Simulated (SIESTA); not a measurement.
# Energy of Cu along an even scaling of the cell

System: Cu (Fm-3m, 1 atom in the cell).
Method: Kohn-Sham DFT of a periodic cell, PBE, PseudoDojo 0.5 standard NC, numerical atomic orbitals, no spin polarisation (SIESTA 5.4.2).

The 7 runs differ only in the geometry, by an even scaling of the cell at fixed fractional positions. The structure derives from an entry of the Crystallography Open Database.

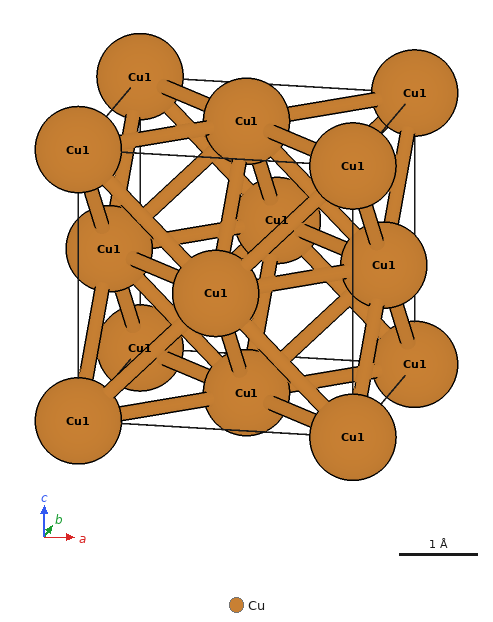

Figure 1. The structure of run 4 (ball-and-stick view of the cell 4 times as large as that of the calculation, set on its symmetry axes, seen slightly off an axis; atoms are numbered from 1 in the order of the input).

**Input of run 4**
```
SystemName                      Copper
SystemLabel                     Cu
NumberOfSpecies                 1
NumberOfAtoms                   1
%block ChemicalSpeciesLabel
  1  29 Cu
%endblock ChemicalSpeciesLabel

LatticeConstant                 1.0 Ang
%block LatticeVectors
     0.0000000000     1.8075000000     1.8075000000
     1.8075000000     0.0000000000     1.8075000000
     1.8075000000     1.8075000000     0.0000000000
%endblock LatticeVectors
AtomicCoordinatesFormat         Fractional
%block AtomicCoordinatesAndAtomicSpecies
     0.0000000000     0.0000000000     0.0000000000  1  Cu
%endblock AtomicCoordinatesAndAtomicSpecies

%block kgrid.MonkhorstPack
   13   0   0  0.0
    0  13   0  0.0
    0   0  13  0.0
%endblock kgrid.MonkhorstPack
XC.Functional                   GGA
XC.Authors                      PBE
PAO.BasisSize                   DZP
PAO.EnergyShift                 0.002 Ry
Mesh.Cutoff                     800 Ry
OccupationFunction              FD
ElectronicTemperature           0.05 eV
MaxSCFIterations                120
SCF.MustConverge                false
SCF.Mixer.Method                Pulay
SCF.Mixer.Weight                0.25
SCF.Mixer.History               8
SCF.DM.Tolerance                5.0e-05
SCF.H.Tolerance                 1.0e-03 eV
WriteForces                     true
Charge.Mulliken                 end
```

Command:
```bash
siesta Cu.fdf > Cu.out 2>&1
```

Lattice vectors (Å) and fractional positions of run 4:
```
   0.000000    1.807500    1.807500
   1.807500    0.000000    1.807500
   1.807500    1.807500    0.000000
Cu  0.000000  0.000000  0.000000
```

Run 2 differs from it as follows:
```diff
-     0.0000000000     1.8075000000     1.8075000000
-     1.8075000000     0.0000000000     1.8075000000
-     1.8075000000     1.8075000000     0.0000000000
+     0.0000000000     1.7830713297     1.7830713297
+     1.7830713297     0.0000000000     1.7830713297
+     1.7830713297     1.7830713297     0.0000000000
```

**Results, with one run withheld**

```csv
run,volume per atom (Å³),"free energy per atom, from the lowest run given (meV)",pressure (GPa)
1,11.102,26.37,11.49
2,11.338,?,?
3,11.574,3.48,4.13
4,11.810,0.00,0.75
5,12.047,0.95,−1.95
6,12.283,5.47,−4.11
7,12.519,13.50,−6.48
```

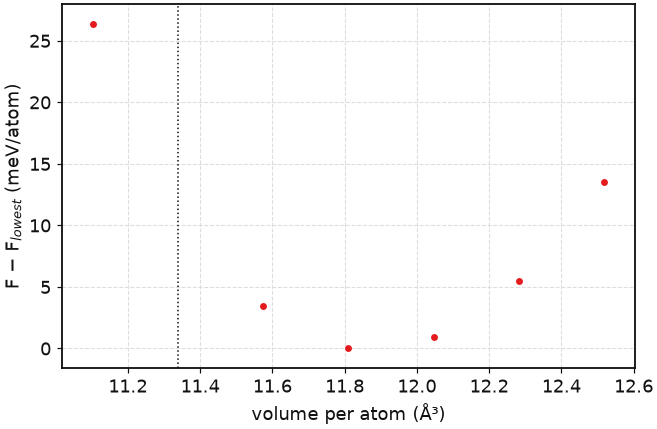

Figure 2. Free energy per atom of the runs given; the dotted line marks run 2.

What should run 2 give?

A cubic polynomial in V^(−2/3) (the Birch–Murnaghan form), fitted to the 6 runs given, misses them by at most 0.08 meV per atom. With x = V^(−2/3) − 0.19214 Å⁻², it reads F = −0.1685 + 24.692 x + 3.2339e+05 x² + 1.8727e+06 x³ (meV per atom). At run 2 it gives 12.03 meV per atom, and the run itself gives 12.27. The slope of the fit gives a pressure −dF/dV of 7.67 GPa there, and the run prints 7.77 GPa. The two needn't agree exactly: the fit is approximate, and the printed stress carries an error of its own. The fit has its minimum at 11.877 Å³ per atom, where V d²F/dV² gives 143 GPa: the bulk modulus at this level, since symmetry fixes the shape and the positions.

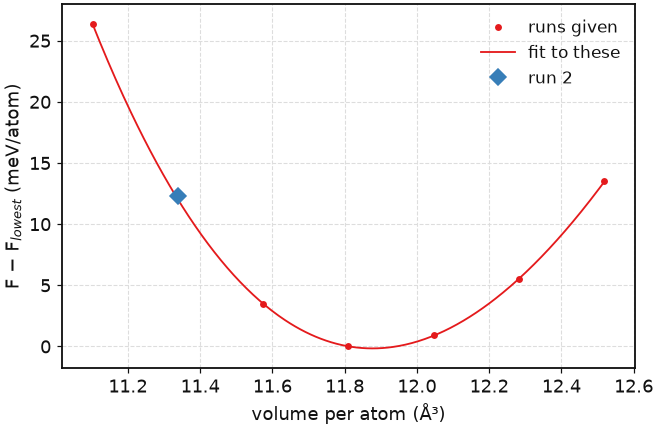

Figure 3. The fit and the withheld run.

**Some lines of the output (run 2)**
```
[...]
outcell: Cell volume (Ang**3)        :     11.3380
stepf: Fermi-Dirac step function
siesta: Etot    =     -5153.969104
siesta: FreeEng =     -5153.972603
        iscf     Eharris(eV)        E_KS(eV)     FreeEng(eV)     dDmax    Ef(eV) dHmax(eV)
siesta: E_KS(eV) =            -5159.1390
siesta: E_KS - E_eggbox =     -5159.1390
siesta: Etot    =     -5159.139024
siesta: FreeEng =     -5159.141706
siesta:         Fermi =      -2.356756
siesta: Cell volume =         11.337992 Ang**3
    Orbital volume contribution        =           0.926994 eV
```

Notes: With a small basis of atomic orbitals these values can differ much from converged plane-wave results.

Cost: 7 timed runs behind this (PBE single point) took 20 to 22 s of wall time each (median 20 s), on one thread of Arm Neoverse V2. The hosts were shared with other jobs.
